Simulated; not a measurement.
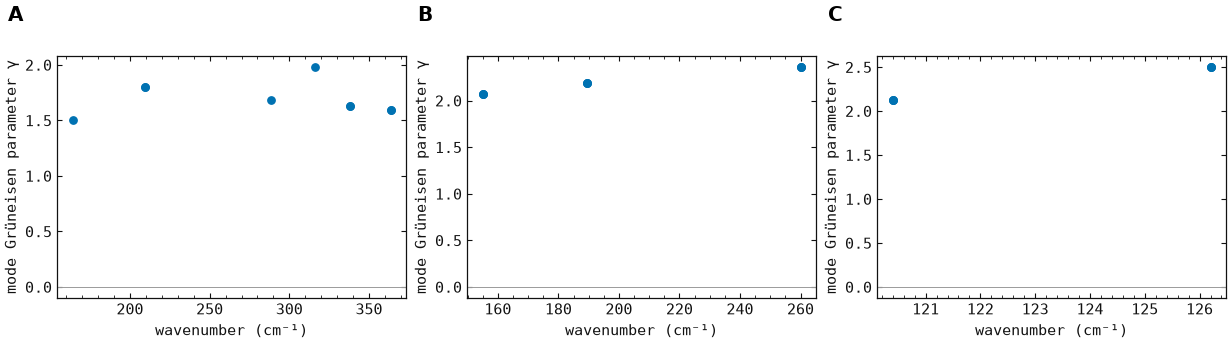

Each panel shows the mode Grüneisen parameters against frequency for one of these solids: Cu₃Pd, Pm-3m (No. 221), 11.8 Å³/atom; In₂Au, Fm-3m (No. 225), 22.6 Å³/atom; TaAl₃, I4/mmm (No. 139), 15.2 Å³/atom.

How it was computed, with an electronic-structure code: mode Grüneisen parameters, minus d ln(frequency) over d ln(volume), from cells at 0.98 and 1.02 times the rest volume with shape and atoms relaxed, modes matched by rank; plane waves with PAW datasets, Γ-centred k mesh. Level: LDA, no spin polarisation.

> Which panel belongs to which solid?

A is TaAl₃ (modes from 164.1 to 363.5 cm⁻¹); B is Cu₃Pd (modes from 155.0 to 260.0 cm⁻¹); C is In₂Au (modes from 120.4 to 126.2 cm⁻¹).

For Cu₃Pd, limits of the calculation: metal sensitive to the k mesh.

For In₂Au, limits of the calculation: metal sensitive to the k mesh.

For TaAl₃, limits of the calculation: metal sensitive to the k mesh.

Run times: 18 timed runs behind this took 6.1 s to 8 min of wall time each (median 81 s), on one thread of Arm Neoverse V1 or Arm Neoverse V2. The hosts were shared, and the program was a development build.
